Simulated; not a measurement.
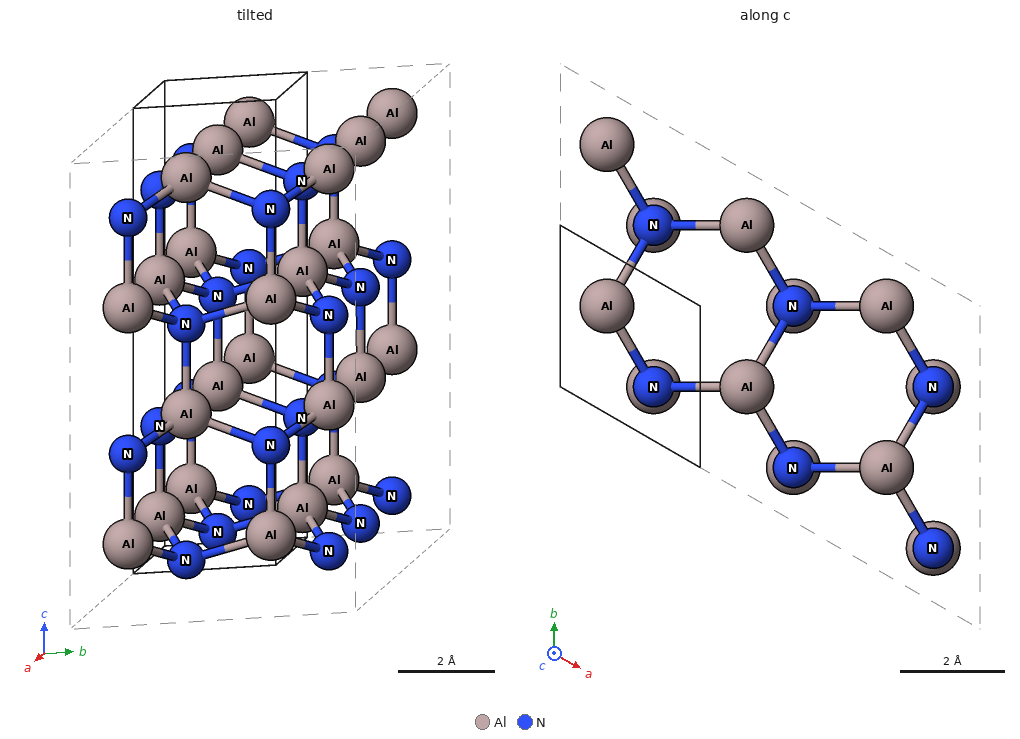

Structure drawing (ball-and-stick), viewed slightly off an axis and along the c axis. One conventional unit cell is drawn solid; the view covers 3×2×1 cells.

AlN, space group P3m1 (No. 156), a = 3.13 Å, b = 3.13 Å, c = 9.89 Å, α = 90.00°, β = 90.00°, γ = 120.00°.

The numbers come from DFT PBE, scalar-relativistic, plane waves, PAW, using a basis cut at 420 eV, k-points about 0.29 Å⁻¹ apart, Gaussian smearing of 0.05 eV, no spin polarisation.

> Predict the gap.

An insulator at this level, with a gap of 4.14 eV on the k-mesh (the true edges may lie between mesh points, so the gap can be somewhat smaller).

> Under what pressure is the structure?

The computed pressure is 3.7 GPa (compressed: it would expand). The stress isn't hydrostatic: its largest component is 9.6 GPa in size.

The cell started as a structure as deposited in the Crystallography Open Database. The crystal was then opened or pressed together across a cut. It went into a calculation with the program.

At this level of theory the run's own cell isn't at rest (forces up to 2.6 eV/Å), so its distances can differ from those at equilibrium, the more so the softer the solid.

Timing: a run of the PBE single point behind this (8 atoms in its input) took 1.2 s of wall time on 2 threads of Intel Xeon Platinum 8581C (Emerald Rapids), with a peak memory of 0.35 GiB. Command: `dft run input.yaml --threads 2 --pin off --max-ram 5120MiB --backend cpu --events-out ev --progress --plain --runs-dir out`. The host was shared with other jobs. The program was a development build.
